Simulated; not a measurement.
# Zn$_{15}$GaSe$_{16}$ (cell with a defect): what the fields show

```
Ga Zn Se
1.0
     5.63325   -5.63325    5.63325
    -5.63325    5.63325    5.63325
    -5.63325   -5.63325   -5.63325
Ga Zn Se
1 15 16
Cartesian
  -2.8166 2.8166 5.6332
  -5.6084 -2.8188 2.8415
  -2.8166 -2.8166 5.6332
  5.6084 -5.6084 5.6354
  -2.8188 -5.6084 -2.7918
  -0.0248 -2.8188 8.4250
  2.8166 -2.8166 5.6332
  -0.0248 -5.6581 -0.0022
  2.8188 -5.6581 2.8415
  0.0248 -8.4477 2.7918
  0.0248 -0.0248 5.6354
  -2.8166 -2.8166 0.0000
  -2.8144 -5.6084 2.7918
  -0.0248 -2.8144 2.8415
  0.0248 -5.6084 5.6311
  -2.8188 -0.0248 2.7918
  1.3438 -1.3438 1.4728
  -1.4214 -7.0547 -1.4167
  -4.2118 -1.4000 7.0284
  4.2119 -4.2119 7.0499
  -4.2333 -4.2119 -1.3952
  -1.3999 -1.4214 -1.3952
  1.4214 -1.4214 7.0499
  -1.4000 -4.2118 1.3952
  1.4214 -4.2118 4.2167
  -1.3438 -6.9771 4.1604
  -1.3438 1.3438 7.1061
  -4.2333 -1.4214 1.3952
  -4.2119 -4.2333 4.2380
  -1.4214 -1.3999 4.2381
  -1.4214 -4.2333 7.0285
  -4.2894 1.3438 4.1604
```

Spin-polarised.

Computed with an electronic-structure code, DFT PBEsol, scalar-relativistic, plane waves, PAW.

In a PAW calculation such maps are meaningful between the atoms, not at the nuclei.

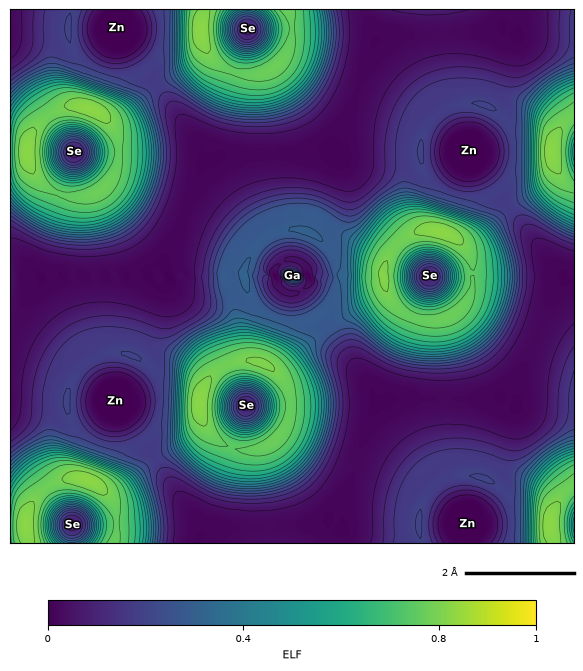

Figure 1. ELF on the (11̄0) plane of the calculation cell.

**What does the map show?**

The plane passes through Ga, Zn and Se nuclei. Zn–Se (2.43 Å): the ELF is about 0.60 at the midpoint. Ga–Se (2.55 Å): the ELF is about 0.60 at the midpoint. The features right at Ga lie inside the PAW spheres, where the map follows smoothed inner orbitals and isn't to be read closely.

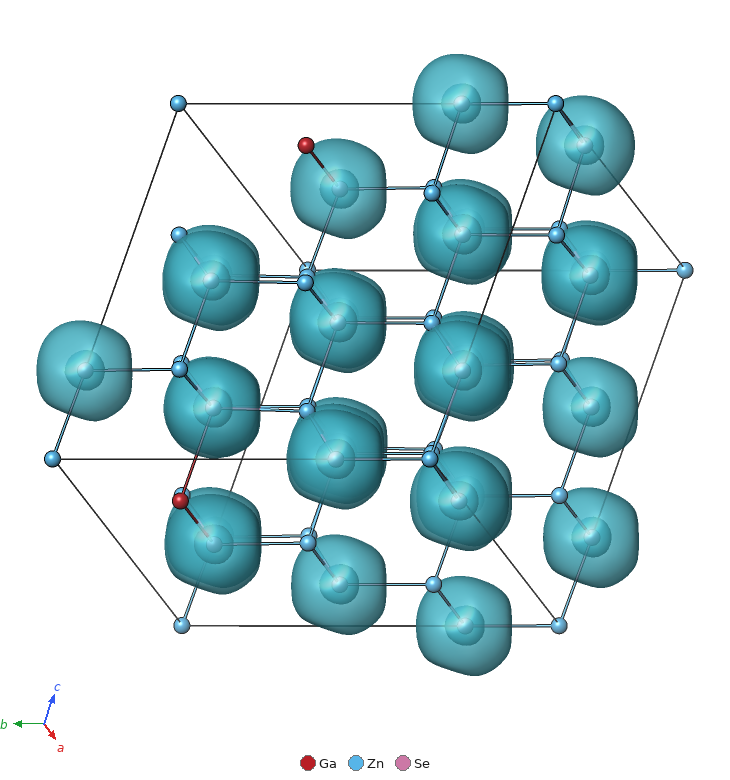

Figure 2. Isosurface of the electron localisation function at 0.6 (cyan), seen at an oblique angle. Only the valence region is drawn (cores and ρ < 0.01 e/Å³ removed). Sticks mark near contacts.

**Describe the localisation domains.**

At this value the surface marks out four regions on Se in which the atom's valence shell and bonds are merged and twelve regions wrapped around Se (the valence shell of each), counted in one cell of 32 atoms. Regions shared between cells count once.

**Does the calculation give a band gap?**

It has no gap at the Fermi level in this calculation.

Run time: the PBEsol relaxation behind this (32 atoms in its input) needed 2 min of wall time on 8 threads of Arm Neoverse V1, with a peak memory of 3.8 GiB. Command: `dft run input.yaml --threads 8 --pin off --max-ram 16384MiB --backend cpu --events-out ev --progress --plain --runs-dir out`. The host was shared, and the program was a development build.
